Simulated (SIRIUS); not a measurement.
System: Pb (space group Fm-3m).

Method: plane-wave DFT, no spin polarisation; energies at scaled volumes of the given cell, shape and fractions fixed, counted from the fit's minimum, third-order Birch-Murnaghan fit (SIRIUS 7.10.0). All runs: no spin polarisation.

occupations Fermi–Dirac; smearing width 0.05 eV; wave cutoff 765.3 eV; density cutoff 3061 eV.

Settings that differ: PBEsol: k mesh 9×9×9, potentials dojo-sr-pbesol-0.4.1-standard; PBE: k mesh 8×8×8, potentials dojo-sr-pbe-0.4.1-standard.

Describe the result: the pressure against volume, with one curve for each functional. The cases: PBEsol; PBE.

The fitted equilibrium volumes, smallest first, are PBEsol 29.952, PBE 32.040 Å³/atom. The fitted bulk moduli, smallest first, are PBE 41.6, PBEsol 49.3 GPa. For PBEsol, the pressure falls from 2.78 GPa at volume 28.50 Å³/atom to −2.88 GPa at 32.14 Å³/atom, and changes sign near 29.96 Å³/atom. For PBE, the pressure falls from 6.34 GPa at volume 28.50 Å³/atom to −0.13 GPa at 32.14 Å³/atom, and changes sign near 32.04 Å³/atom.

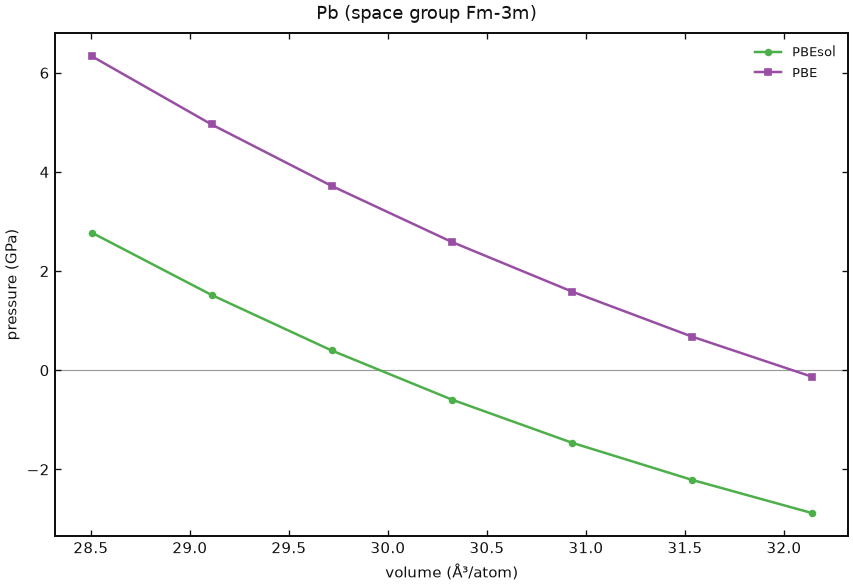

Limits of the calculation: the fit and the printed pressures may not fully agree, or the minimum may lie near the end of the range (PBE); spin-orbit coupling left out, heavy elements.

Time and hardware: of two timed runs behind this, the shorter took 90 s of wall time and the longer 1.9 min, on one thread of Arm Neoverse V1. Of these: PBEsol equation of state, 1.9 min. The hosts were shared with other jobs, which can slow a run.
